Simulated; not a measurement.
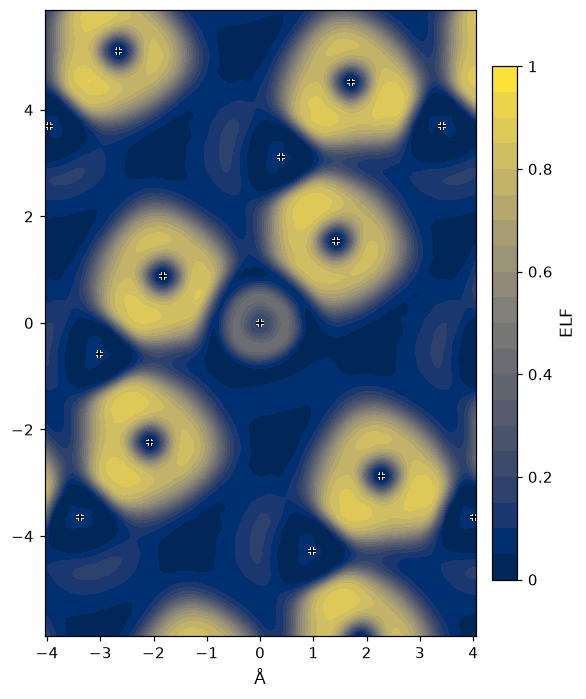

The ELF on a plane through atoms (crosses mark nuclei in the plane).

Method: DFT PBE, scalar-relativistic, plane waves, PAW.

Candidates:
A. MgAl17N18 (cell with a defect), a = 7.39 Å, b = 7.39 Å, c = 7.39 Å, α = 78.93°, β = 78.93°, γ = 78.93°. Spin-polarised.
B. Al17ZnN18 (cell with a defect), a = 7.39 Å, b = 7.39 Å, c = 7.39 Å, α = 78.93°, β = 78.93°, γ = 78.93°. Spin-polarised.
C. Ga2O3, a = 12.45 Å, b = 3.08 Å, c = 5.88 Å, α = 90.00°, β = 103.70°, γ = 90.00°. Space group C2/m; a cell that goes back to a database of computed crystals (as listed there, or changed since), not necessarily the ambient phase.

Which candidate gave the map?

Answer. Candidate A: MgAl17N18 on the (101̄) plane of the calculation cell, which holds Mg, Al and N. Al–N (1.88 Å): the ELF peaks at about 0.90 between the atoms. Mg–N (2.02 Å): the ELF peaks at about 0.85 in the valence shell of N, 0.7 Å from its nucleus, and is about 0.45 at the midpoint.

Wall-clock times: PBE relaxation (2 runs, 36 atoms), 27 to 32 s each; PBE cell relaxation (10 atoms), 33 s. They ran on 8 threads of Arm Neoverse V2. This isn't a like-for-like benchmark. The hosts were shared, so the times are rough. The program was a development build.
